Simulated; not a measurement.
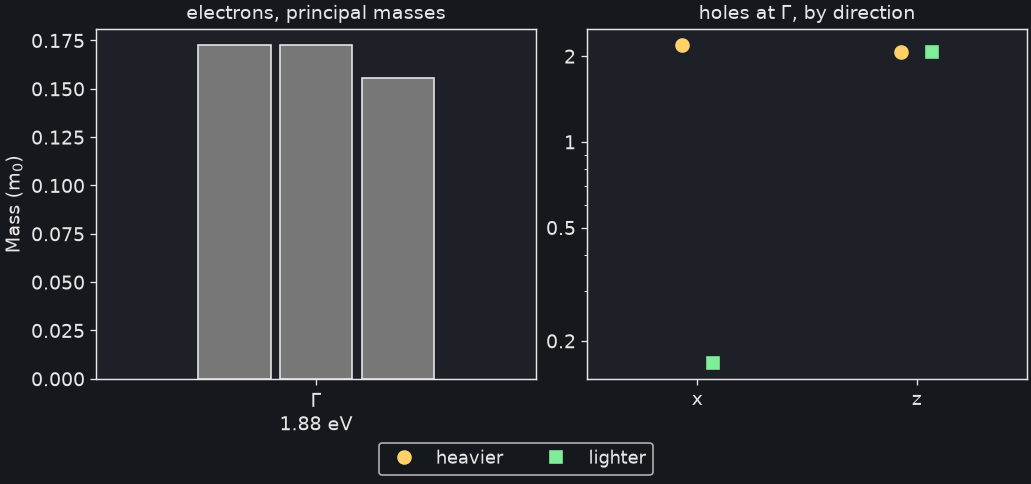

Effective masses at the band extrema of wurtzite GaN, space group P6_3mc, 4 atoms in the cell, in a cell relaxed beforehand (a = 3.183 Å, c = 5.185 Å (hexagonal axes)), in units of the free-electron mass, from finite differences of the levels. Left, the three principal masses of each conduction valley, with its energy above the valence top; right, the masses of the bands that meet at the valence top.

Level of theory: PBEsol, built-in PAW set, no spin polarisation, no spin-orbit coupling, 8×8×4 k mesh, 420 eV cutoff.

What are the masses of the lowest valley?

Answer. It lies at Γ, 1.88 eV above the valence top, with one mass of 0.156 and two of 0.172. Its 1 equivalent valley gives a density-of-states mass N^(2/3) (m1 m2 m3)^(1/3) = 0.167.

How do the hole masses depend on direction?

Answer. Along x (in the plane) 2.2 and 0.167; along z (along c) 2.06 and 2.06.

Not shown: a further valence band at Γ, 0.044 eV under the top. Spin-orbit coupling would mix bands so close.

The PAW data sets were made with another functional. LDA, GGA and most meta-GGA functionals understate gaps. Without spin-orbit coupling the bands that meet at the top aren't the heavy and light holes of experiment. An understated gap makes light masses too light.

Time and hardware: the run behind this (4 atoms in its input) needed 2.9 s of wall time on 2 threads of Arm Neoverse V1, with a peak memory of 0.26 GiB. The command was `dft run input.yaml --threads 2 --pin off --max-ram 6144MiB --backend cpu --events-out ev --progress --plain --runs-dir out`. The host was shared with other jobs. The program was a development build.
